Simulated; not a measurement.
A series of calculations on MgO

## 1. A change

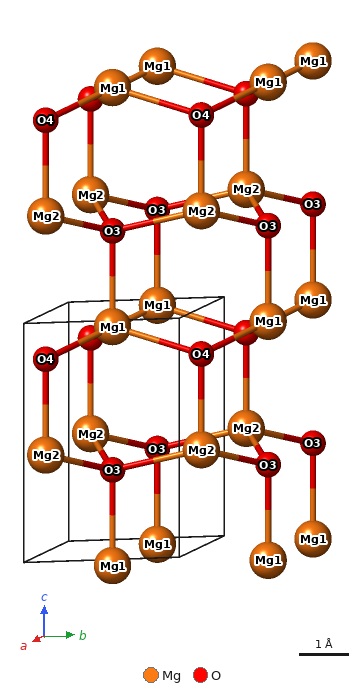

Reference structure: a symmetric starting cell of MgO. A ball-and-stick model of the cell of the calculation, repeated 2 × 2 × 2 with one cell outlined, seen slightly off an axis.

Computed with DFT PBEsol, scalar-relativistic, plane waves, PAW. (plane-wave cutoff 420 eV; k-point mesh 9 × 9 × 6; occupations gaussian; smearing width 0.02 eV; no spin polarisation)

The variant: The cell is strained by +2.8 % along c and +4.3 % across it (volume +11.8 %) and atoms are displaced by up to 0.10 Å (root mean square over those that move 0.06 Å) relative to the cell: Mg1 0.05 Å along −c, O3 0.10 Å along +c. No relaxation follows. The starting cell wasn't computed here and needn't be at equilibrium, so pressure and forces aren't due to the change alone.

Question: What does the calculation give for the changed structure?

Answer: The pressure is −10.6 GPa (not all of it need come from the change, since the unchanged cell can be under pressure at this level too). The principal stresses (compression positive) are −9.9 GPa along c and −10.9 GPa across it. The largest force is 0.91 eV/Å, on O3, along −c. The forces mostly point back along the displacements (cosine −0.93). Some distances before and after: Mg–O 1.995 → 2.021 to 2.204 Å, Mg–O 1.973 → 2.030 to 2.054 Å. The space group (tolerance 0.01 Å) goes from P6_3mc (No. 186) to P3m1 (No. 156).

The changed structure in the same view:

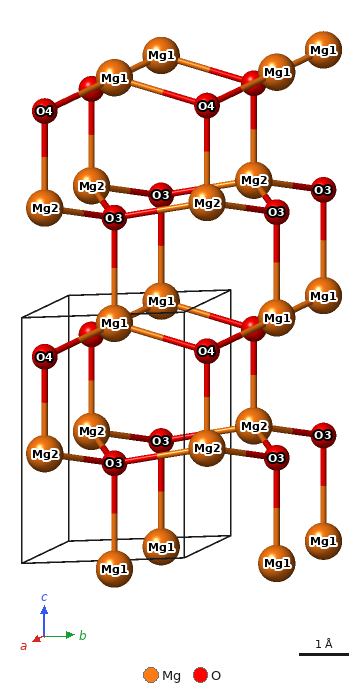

## 2. A change

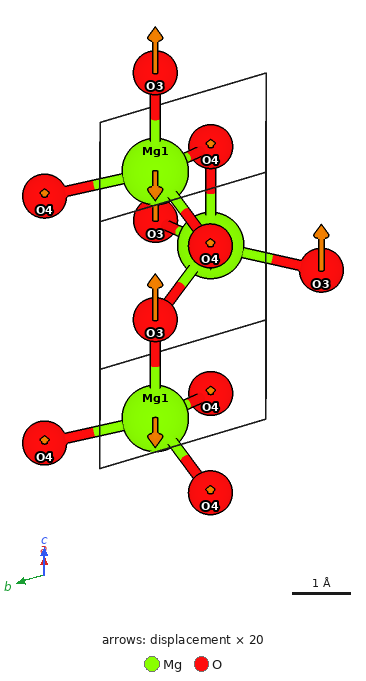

A symmetric starting cell of MgO. The orange arrows show how the atoms are displaced (without the part that the change of the cell carries along), magnified 20 times. Besides, the cell is strained by +3.6 % along c and −2.4 % across it (volume −1.2 %). The picture is a ball-and-stick view of the cell of the calculation, seen from a free direction.

Theory: DFT PBEsol, scalar-relativistic, plane waves, PAW. (plane-wave cutoff 420 eV; k-point mesh 9 × 9 × 6; occupations gaussian; smearing width 0.02 eV; no spin polarisation)

Describe the displacements and the computed response.

Answer. Atoms are displaced by up to 0.05 Å (root mean square over those that move 0.03 Å) relative to the cell. No relaxation follows. The starting cell wasn't computed here and needn't be at equilibrium, so pressure and forces aren't due to the change alone. The pressure is 3.9 GPa (not all of it need come from the change, since the unchanged cell can be under pressure at this level too). The principal stresses (compression positive) are −6.5 GPa along c and 9.2 GPa across it. The largest force is 0.95 eV/Å, on an O atom. The forces mostly point back along the displacements (cosine −0.96). Some distances before and after: Mg–O 1.995 → 2.100 to 2.145 Å, Mg–O 1.973 → 1.916 to 1.925 Å. The space group (tolerance 0.01 Å) goes from P6_3mc (No. 186) to P3m1 (No. 156).

## 3. Distortion

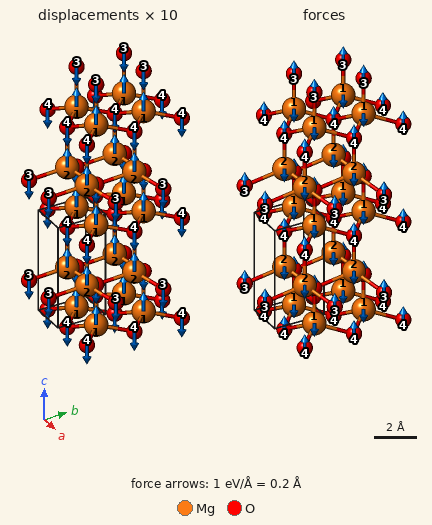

Left: a symmetric starting cell of MgO, with blue arrows for the displacements applied to it (without the part that the change of the cell carries along). Right: the displaced structure with the computed forces. Besides, the cell is strained by −2.2 % along c and +3.8 % across it (volume +5.4 %). Style: ball-and-stick. Shown: the cell of the calculation, repeated 2 × 2 × 2 with one cell outlined, slightly off an axis.

All numbers below come from an electronic-structure code, DFT PBEsol, scalar-relativistic, plane waves, PAW. (plane-wave cutoff 420 eV; k-point mesh 9 × 9 × 6; occupations gaussian; smearing width 0.02 eV; no spin polarisation)

**How do the forces relate to the distortion?**

Atoms are displaced by 0.10 Å relative to the cell: Mg2 0.10 Å along +c, O4 0.10 Å along −c. No relaxation follows. The starting cell wasn't computed here and needn't be at equilibrium, so pressure and forces aren't due to the change alone. Near-neighbour distances before and after: Mg–O 1.995 → 1.755 Å, Mg–O 1.973 → 2.096 Å. The space group stays P6_3mc (No. 186). The pressure is 2.4 GPa (not all of it need come from the change, since the unchanged cell can be under pressure at this level too). The principal stresses (compression positive) are 31.1 GPa along c and −12.0 GPa across it. The largest forces, 3.4 eV/Å, act on Mg1, Mg2, O3 and O4; on O4 it points along +c. The forces point straight back along the displacements (cosine −1.00).

## 4. Distortion

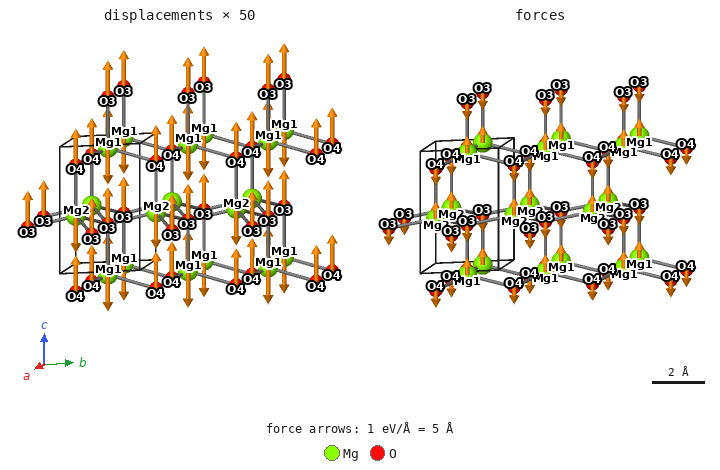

Left: a symmetric starting cell of MgO, with orange arrows for the displacements applied to it (without the part that the change of the cell carries along). Right: the displaced structure with the computed forces. Besides, the cell is strained by −3.8 % along c and −2.3 % across it (volume −8.1 %). A ball-and-stick model of the cell of the calculation, repeated 2 × 3 × 1 with one cell outlined, seen slightly off an axis.

These are results of DFT PBEsol, scalar-relativistic, plane waves, PAW, not measurements. Set-up: plane-wave cutoff 420 eV; k-point mesh 9 × 9 × 6; occupations gaussian; smearing width 0.02 eV; no spin polarisation.

Describe the distortion and the response.

Atoms are displaced by 0.03 Å relative to the cell: Mg1 0.03 Å along −c, O4 0.03 Å along +c. No relaxation follows. The starting cell wasn't computed here and needn't be at equilibrium, so pressure and forces aren't due to the change alone. Some distances before and after: Mg–O 1.973 → 1.913 Å, Mg–O 1.995 → 1.977 Å. The space group stays P6_3mc (No. 186). The pressure is 11.8 GPa (not all of it need come from the change, since the unchanged cell can be under pressure at this level too). The principal stresses (compression positive) are 7.3 GPa along c and 14.0 GPa across it. The largest forces, 0.14 eV/Å, act on Mg1, Mg2, O3 and O4; on O3 it points along −c. The forces point mostly back against the displacements (cosine −1.00).

Run times: 4 timed runs behind this (PBEsol single point; inputs of 4 atoms) needed 3.9 to 6 s of wall time each, on one thread (processor not recorded). Launch command: `dft run input.yaml --threads 1 --pin off --max-ram 1331MiB --backend cpu --events-out ev --progress --plain --runs-dir out`. The program was a development build.
